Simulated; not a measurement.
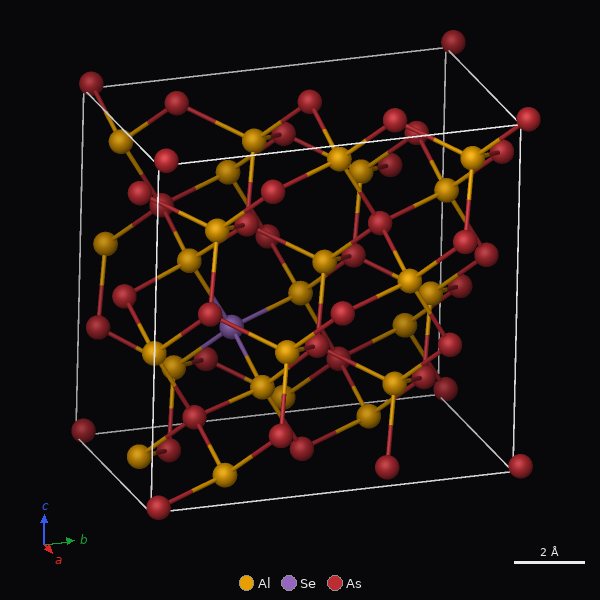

The crystal in a ball-and-stick representation, seen slightly off an axis. The box is the supercell; atoms on or close to its faces, edges and corners are drawn wherever they repeat. The host is AlAs, in a cell of 48 sites, and the cell is neutral.

What imperfection does the supercell contain?

Selenium on an arsenic site (a substitutional impurity). It is bonded to four Al in a tetrahedral arrangement at about 2.6 Å.

All computed values are from the program, DFT PBE, scalar-relativistic, plane waves, PAW. Settings: 420 eV cutoff, a 2×2×2 mesh of k-points, Gaussian smearing of 0.01 eV, collinear spins.

Is a magnetic moment found?

No net moment in this solution.

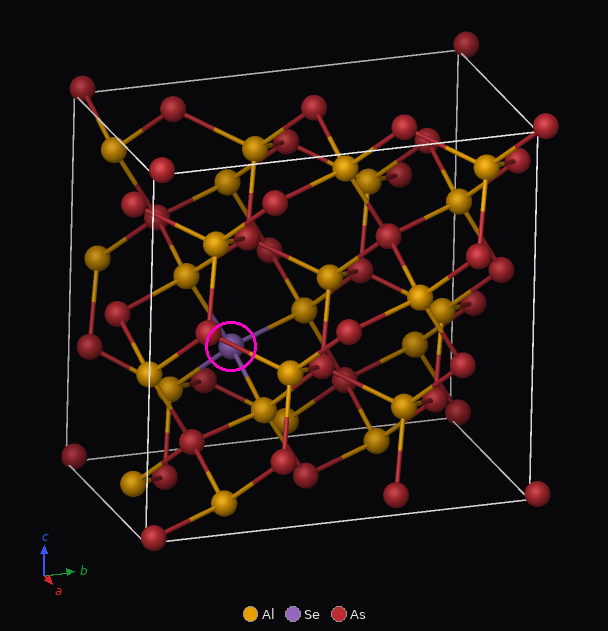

The same cell with a ring at the defect's site.

The atoms were relaxed in the host's cell with the program, DFT PBE, scalar-relativistic, plane waves, PAW.

A run of the PBE relaxation behind this (48 atoms in its input) took 4.4 min (wall time) on 4 threads of Arm Neoverse V1, with a peak memory of 5.7 GiB. The machine was shared with other jobs. The program was a development build.
